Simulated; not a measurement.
Start from this file.

```
Pb Li
1.0
     2.36236   -1.42659   -1.93624
    -0.06384    2.70969   -1.91327
     2.48416    1.42320    2.08585
Pb Li
1 1
Direct
  0.49958 0.53310 0.49307
  0.00000 0.00000 0.00000
```

### Say what kind of structure these coordinates give.

The compound is LiPb. All rotations and mirrors are lost; the group is P1. It is a distorted form of a primitive cubic structure, space group Pm-3m (No. 221) within 0.25 Å: caesium chloride (CsCl, B2) type. Content of the cell: 1 Li, 1 Pb (Z = 1). Pb sits among eight Li in a distorted cubic arrangement at 2.84 to 3.07 Å. Li is coordinated by eight Pb in a distorted cubic arrangement at 2.84 to 3.07 Å. The bonds build a three-dimensional framework.

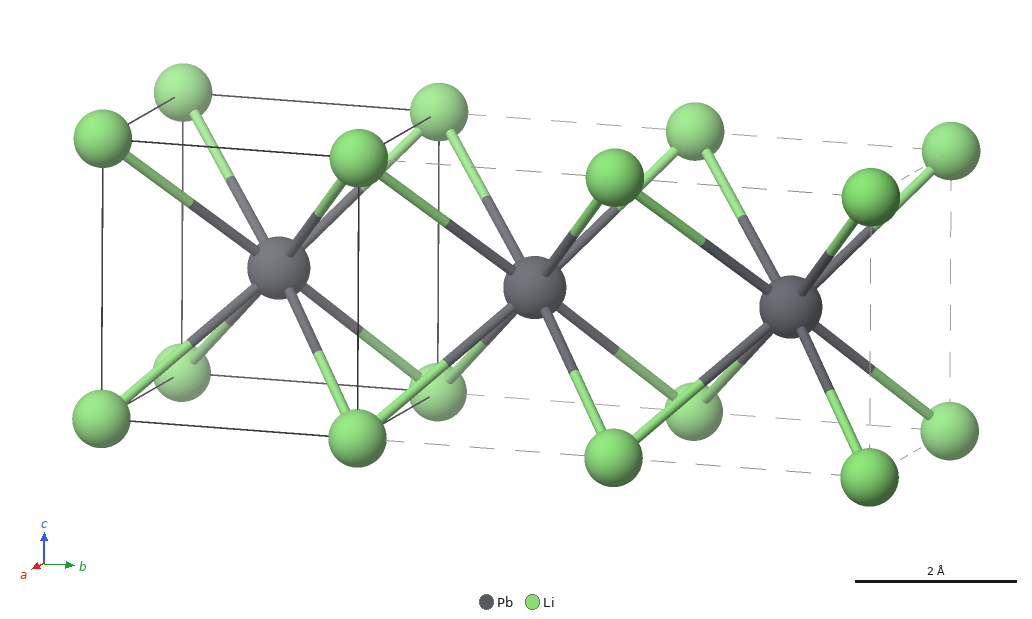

We look at a ball-and-stick model of the crystal slightly off an axis. One unit cell is drawn solid; the view covers 1×3×1 cells. Colours: lithium green, lead dark grey.

The initial geometry was a structure as deposited in the Crystallography Open Database. The cell was then strained or its atoms displaced on purpose. A calculation with the program used it as input.

At this level of theory the cell isn't at rest (compressed, at 6 GPa), so its distances can differ from those at equilibrium, the more so the softer the solid.

Run time: the PBE single point behind this (2 atoms in its input) took 48 s on one thread (processor not recorded). The command was `dft run input.yaml --threads 1 --pin off --max-ram 1331MiB --backend cpu --events-out ev --progress --plain --runs-dir out`. The program was a development build.
